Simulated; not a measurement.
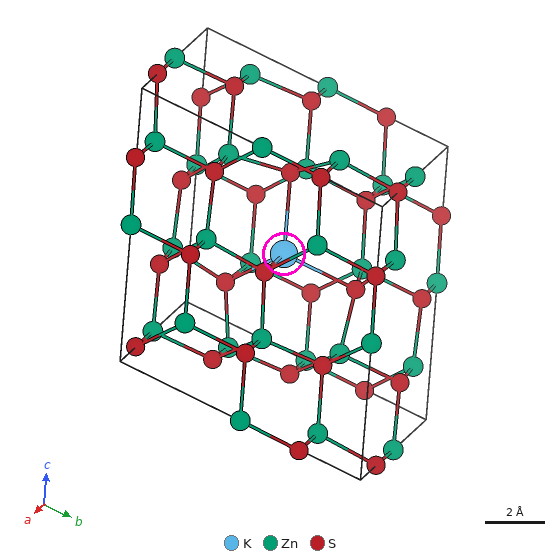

We look at a ball-and-stick model of the crystal slightly off an axis. One supercell is framed, with atoms on its boundary repeated. The host is ZnS, in a cell of 32 sites, and the cell is neutral. A ring marks the defect's site.

### Spot the defect.

Potassium on a zinc site (a substitutional impurity). It is bonded to four S in a tetrahedral arrangement at about 2.8 Å.

The numbers come from DFT PBE, scalar-relativistic, plane waves, PAW, using an energy cutoff of 420 eV, Brillouin-zone sampling on a 2×2×2 mesh, Gaussian smearing of 0.02 eV, collinear spins.

### Does the cell have a net magnetic moment?

Yes, 1.0 μB in the cell.

The atoms were relaxed in the host's cell with the program, DFT PBE, scalar-relativistic, plane waves, PAW.

Timing: the PBE relaxation behind this (32 atoms in its input) took 1.7 min of wall time on 8 threads of Arm Neoverse V1, with a peak memory of 2.4 GiB. The machine was shared with other jobs. The program was a development build.
